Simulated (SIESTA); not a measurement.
**TaSeS: 7 runs along one coordinate**

System: TaSeS (3 atoms in the cell).
Method: Kohn-Sham DFT of a periodic cell, LDA, PseudoDojo 0.4 standard, converted to PSML, no spin polarisation (SIESTA 5.4.2).

The 7 runs differ only in the geometry, by an even scaling of the cell at fixed fractional positions. The structure derives from a Materials Project entry.

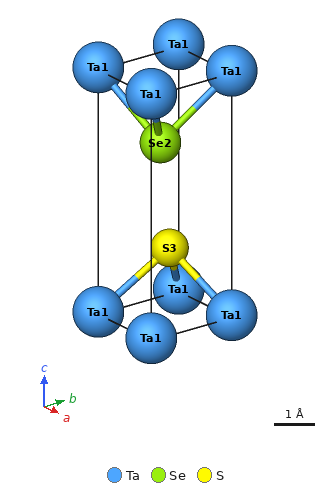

Figure 1. The structure of run 4 (ball-and-stick view of the cell of the calculation, seen slightly off an axis; atoms are numbered from 1 in the order of the input). An atom can appear more than once, as a periodic image.

**Input of run 4**
```
SystemName                      TaSeS
SystemLabel                     TaSeS
NumberOfSpecies                 3
NumberOfAtoms                   3
%block ChemicalSpeciesLabel
  1  73 Ta
  2  34 Se
  3  16 S
%endblock ChemicalSpeciesLabel

LatticeConstant                 1.0 Ang
%block LatticeVectors
     3.4333277683     0.0000000000     0.0000000000
    -1.7166638842     2.9733490669     0.0000000000
     0.0000000000     0.0000000000     6.3999500000
%endblock LatticeVectors
AtomicCoordinatesFormat         Fractional
%block AtomicCoordinatesAndAtomicSpecies
     0.0000000000     0.0000000000     0.0105970000  1  Ta
     0.6666666667     0.3333333333     0.7439080000  2  Se
     0.3333333333     0.6666666667     0.2454950000  3  S
%endblock AtomicCoordinatesAndAtomicSpecies

%block kgrid.MonkhorstPack
    9   0   0  0.0
    0   9   0  0.0
    0   0   4  0.0
%endblock kgrid.MonkhorstPack
XC.Functional                   LDA
XC.Authors                      PW92
PAO.BasisSize                   DZP
PAO.EnergyShift                 0.003 Ry
Mesh.Cutoff                     800 Ry
OccupationFunction              FD
ElectronicTemperature           0.05 eV
MaxSCFIterations                120
SCF.MustConverge                false
SCF.Mixer.Method                Pulay
SCF.Mixer.Weight                0.25
SCF.Mixer.History               8
SCF.DM.Tolerance                5.0e-05
SCF.H.Tolerance                 1.0e-03 eV
WriteForces                     true
Charge.Mulliken                 end
BandLinesScale                  ReciprocalLatticeVectors
%block BandLines
    1    0.000000   0.000000   0.000000  \Gamma
   12    0.500000   0.000000   0.000000  M
    7    0.333333   0.333333   0.000000  K
   13    0.000000   0.000000   0.000000  \Gamma
    5    0.000000   0.000000   0.500000  A
   12    0.500000   0.000000   0.500000  L
    7    0.333333   0.333333   0.500000  H
   13    0.000000   0.000000   0.500000  A
    1    0.500000   0.000000   0.500000  L
    5    0.500000   0.000000   0.000000  M
    1    0.333333   0.333333   0.000000  K
    5    0.333333   0.333333   0.500000  H
%endblock BandLines
%block PAO.Basis
  Ta 5
  n=5 0 2
    3.138 0.000
  n=6 0 2
    7.656 0.000
  n=5 1 2
    3.782 0.000
  n=6 1 1
    7.656
  n=5 2 2
    7.124 0.000
  Se 4
  n=4 0 2
    5.129 0.000
  n=4 1 2
    6.695 0.000
  n=3 2 2
    2.657 0.000
  n=4 2 1
    6.695
%endblock PAO.Basis
```

Command:
```bash
siesta TaSeS.fdf > TaSeS.out 2>&1
```

Lattice vectors (Å) and fractional positions of run 4:
```
   3.433328    0.000000    0.000000
  -1.716664    2.973349    0.000000
   0.000000    0.000000    6.399950
Ta  0.000000  0.000000  0.010597
Se  0.666667  0.333333  0.743908
S   0.333333  0.666667  0.245495
```

Run 6 has the same physical settings and fractional positions; its lattice vectors (Å) are:
```
   3.478508    0.000000    0.000000
  -1.739254    3.012477    0.000000
   0.000000    0.000000    6.484170
```

**Results, with one run withheld**

| run | volume per atom (Å³) | free energy per atom, from the lowest run given (meV) | pressure (GPa) |
| --- | --- | --- | --- |
| 1 | 20.471 | 1.60 | 2.00 |
| 2 | 20.907 | 0.00 | −0.76 |
| 3 | 21.342 | 5.47 | −3.21 |
| 4 | 21.778 | 17.28 | −5.43 |
| 5 | 22.213 | 34.79 | −7.41 |
| 6 | 22.649 | ? | ? |
| 7 | 23.085 | 84.57 | −10.76 |

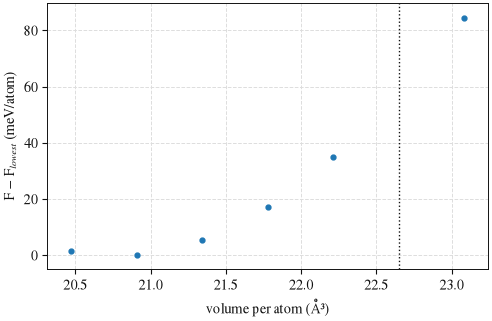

Figure 2. Free energy per atom of the runs given; the dotted line marks run 6.

Fit the runs given and predict run 6.

A cubic polynomial in V^(−2/3) (the Birch–Murnaghan form), fitted to the 6 runs given, misses them by at most 0.02 meV per atom. With x = V^(−2/3) − 0.12891 Å⁻², it reads F = 11.909 − 7200.6 x + 1.0574e+06 x² + 1.1498e+06 x³ (meV per atom). At run 6 it gives 57.39 meV per atom, and the run itself gives 57.40. The slope of the fit gives a pressure −dF/dV of −9.18 GPa there, and the run prints −9.18 GPa. The fit has its minimum at 20.782 Å³ per atom, where V d²F/dV² gives 128 GPa. Cell shape and fractional positions are held, so this is the stiffness under even scaling; the relaxed bulk modulus wasn't computed and can be far lower in a crystal of layers, chains or molecules like this one.

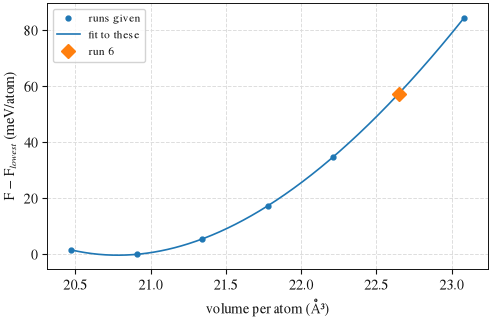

Figure 3. The fit and the withheld run.

**Some lines of the output (run 6)**
```
[...]
outcell: Cell volume (Ang**3)        :     67.9471
stepf: Fermi-Dirac step function
siesta: Etot    =     -5365.638328
siesta: FreeEng =     -5365.647596
        iscf     Eharris(eV)        E_KS(eV)     FreeEng(eV)     dDmax    Ef(eV) dHmax(eV)
siesta: E_KS(eV) =            -5372.9276
siesta: E_KS - E_eggbox =     -5372.9276
siesta: Etot    =     -5372.927575
siesta: FreeEng =     -5372.944528
siesta:         Fermi =      -4.648051
siesta: Cell volume =         67.947125 Ang**3
    Orbital volume contribution        =           2.508255 eV
```

Notes: Points of doubt noted for this run: mulliken charges of long orbitals. Spin–orbit coupling is left out, which matters for Ta. The cell holds an odd number of electrons but the run has no spin polarisation. With a small basis of atomic orbitals these values can differ much from converged plane-wave results.

Wall time of the runs with 3 atoms in the input: LDA single point (6 runs), 34 to 39 s each; LDA band structure, 38 s. They ran on one thread of AMD EPYC 9R45 (Zen 5). Launch command of the longest: `siesta < TaSeS.fdf > TaSeS.out 2>&1`. This isn't a like-for-like benchmark. The hosts were shared, so the times are rough.
